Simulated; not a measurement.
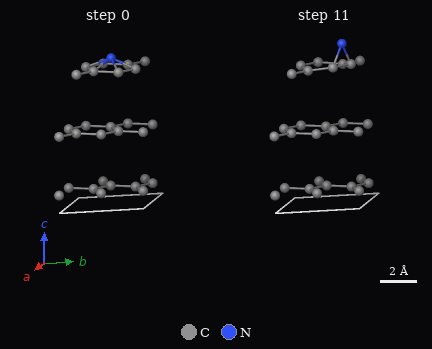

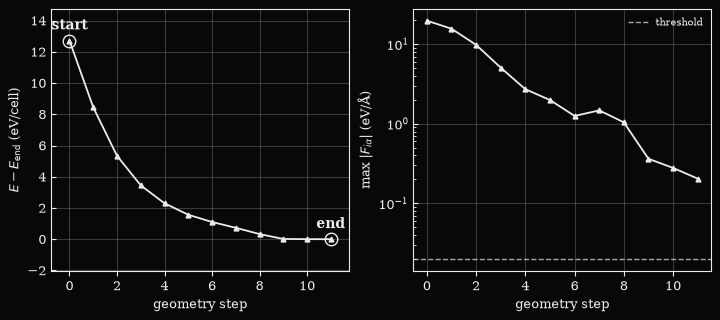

First and last geometry of a constrained relaxation of a slab of composition C₂₄N (cut from the R-3m phase), with the history of the run. A ball-and-stick model of the cell of the calculation, outlined in the plane, without the vacuum (origin shifted), seen slightly off an axis.

Case: N put near a hollow C-C site. The slab is the (0 0 1) face of C with N on it. 8 atoms are held fixed.

These are results of DFT PBE+D3(BJ), scalar-relativistic, plane waves, PAW, not measurements. Set-up: plane-wave cutoff 420 eV; k-point mesh 6 × 6 × 1; occupations gaussian; smearing width 0.05 eV; collinear spin; dipole correction; atoms relaxed in a fixed cell; force threshold 0.02 eV/Å; at most 70 steps.

> What do the curves and the structures tell?

The run was cut off at its time limit before the relaxation converged, so the last structure is only a point on the way. The atom that moves furthest is the N atom (1.44 Å at 49° to the normal (+c side)). By element the largest moves are N 1.44 Å, C 0.28 Å. The cell stays as it was. Some distances before and after: C–N 1.571 → 2.952 Å, C–N 1.601 → 2.953 Å, C–N 1.506 → 2.430 Å, C–N 1.571 → 2.431 Å. Near contacts open, among them: C–N (1.57 → 2.95 Å), C–N (1.60 → 2.95 Å). Among the angles between lasting bonds that change: C–C–N 62.6° → 112.8°, C–C–N 64.8° → 112.8°, C–C–N 156.7° → 112.7°. Over 11 geometry steps the energy falls by 12.723 eV per cell of the calculation. The largest force component goes from 20 to 0.2 eV/Å.

Limits of the set-up: the periodic images lie only 4.9 Å apart, so the values are limited by the cell's size.

The PBE+D3(BJ) relaxation behind this (25 atoms in its input) was stopped at its time limit after 14 min of wall time on 4 threads of Arm Neoverse V2, with a peak memory of 2.1 GiB. Command: `dft run input.yaml --threads 4 --pin off --max-ram 10240MiB --backend cpu --events-out ev --progress --plain --runs-dir out`. The host was shared, and the program was a development build.
